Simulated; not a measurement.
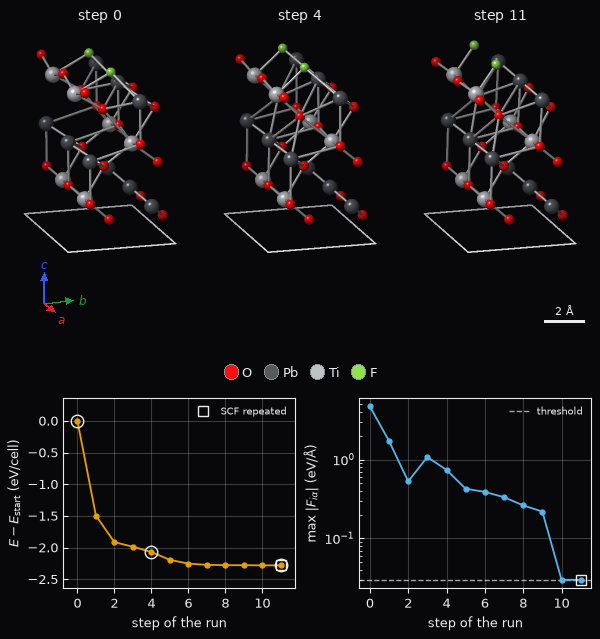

Frames of a constrained relaxation of a slab of composition Ti3Pb3O9F (cut from the P4mm phase), marked on the history of the run. The picture is a ball-and-stick view of the 2 × 1 repeat of the cell, outlined in the plane, without the vacuum (origin shifted), seen slightly off an axis.

Case: F put at a hollow Pb-Ti-Pb site. The slab is the (1 0 1) face of TiPbO3 with F on it. 7 atoms are held fixed.

These are results of DFT PBEsol, scalar-relativistic, plane waves, PAW, not measurements. (plane-wave cutoff 420 eV; k-point mesh 7 × 5 × 1; occupations gaussian; smearing width 0.05 eV; collinear spin; dipole correction; atoms relaxed in a fixed cell; force threshold 0.03 eV/Å; at most 70 steps)

What happens along the run?

The atom that moves furthest is the F atom (0.92 Å at 59° to the normal (+c side)). By element the largest moves are F 0.92 Å, O 0.47 Å, Pb 0.20 Å, Ti 0.09 Å. The cell doesn't change. Among the contacts that change: F–Pb 2.437 → 3.103 Å, O–Pb 2.908 → 2.425 Å, O–Pb 3.191 → 2.748 Å, O–Pb 2.506 → 2.848 Å. Among the angles between lasting bonds that change: O–Ti–F 59.1° → 99.4°, O–Ti–F 172.6° → 155.5°, O–Ti–O 98.6° → 83.4°. After 10 accepted moves (11 points after the start) the energy has fallen by 2.281 eV per cell of the calculation. The largest force component left free by the constraints goes from 4.7 to 0.03 eV/Å. 1 step only repeated the SCF at the same geometry. From step 0 to 4: the F atom moves most (0.44 Å), energy −2.071 eV per cell of the calculation. From step 4 to 11: the F atom moves most (0.49 Å), energy −0.210 eV per cell of the calculation.

```csv
step,"E − E(0), meV/atom","largest force component, eV/Å",note
0,0.00,4.7190,
1,-93.44,1.7225,
2,-119.72,0.5286,
3,-124.11,1.0748,
4,-129.41,0.7383,
5,-137.11,0.4261,
6,-140.85,0.3877,
7,-142.05,0.3328,
8,-142.37,0.2618,
9,-142.38,0.2184,
10,-142.54,0.0298,
11,-142.54,0.0297,"same geometry, SCF repeated"
```

Limits of the set-up: the periodic images lie only 3.9 Å apart, so the values are limited by the cell's size.

Time and hardware: the PBEsol relaxation behind this (16 atoms in its input) took 11 min of wall time on 2 threads of Intel Xeon 6975P-C (Granite Rapids), with a peak memory of 1.7 GiB. Command: `dft run input.yaml --threads 2 --pin off --max-ram 5120MiB --backend cpu --events-out ev --progress --plain --runs-dir out`. The host was shared, and the program was a development build.
